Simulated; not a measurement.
System: CuAsS, space group Pna2_1 (No. 33), 12 atoms in the cell.

```cif
data_structure
_symmetry_space_group_name_H-M 'P 1'
_symmetry_Int_Tables_number 1
_cell_length_a 11.3132
_cell_length_b 5.4383
_cell_length_c 3.7368
_cell_angle_alpha 90.000
_cell_angle_beta 90.000
_cell_angle_gamma 90.000
_cell_volume 229.91
loop_
_atom_site_label
_atom_site_type_symbol
_atom_site_fract_x
_atom_site_fract_y
_atom_site_fract_z
_atom_site_occupancy
Cu1 Cu 0.32617 0.43823 0.22992 1
Cu2 Cu 0.67383 0.56177 0.72992 1
Cu3 Cu 0.17383 0.93823 0.72992 1
Cu4 Cu 0.82617 0.06177 0.22992 1
As1 As 0.48668 0.14766 0.21867 1
As2 As 0.51332 0.85234 0.71867 1
As3 As 0.01332 0.64766 0.71867 1
As4 As 0.98668 0.35234 0.21867 1
S1 S 0.16668 0.17903 0.21283 1
S2 S 0.83332 0.82097 0.71283 1
S3 S 0.33332 0.67903 0.71283 1
S4 S 0.66668 0.32097 0.21283 1
```

Computed with an electronic-structure code: DFT with r2SCAN, PAW plane waves, no spin polarisation, 3×5×7 k mesh, 500 eV cutoff, cold smearing of 0.069 eV.

What Bader charges does it give?

The Bader charges are Cu +0.48 e, As +0.25 e and S −0.73 e. Summed over the cell, Cu gives up most (1.9 e) and S takes most (2.9 e).

The atoms aren't at rest in this cell (largest force 0.5 eV/Å), so the relaxed material can differ.

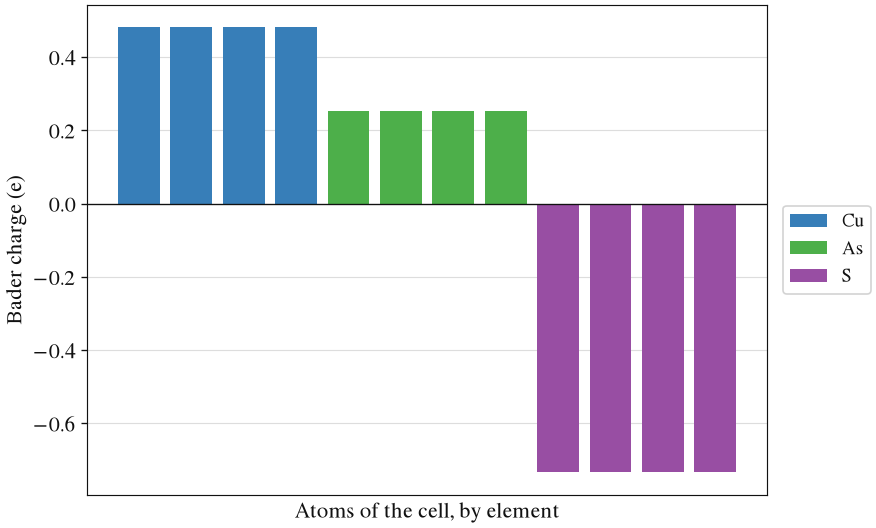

Bader charges of the atoms (positive: electrons lost).

The run behind this (12 atoms in its input) needed 15 min of wall time on one thread (processor not recorded). The program was a development build.
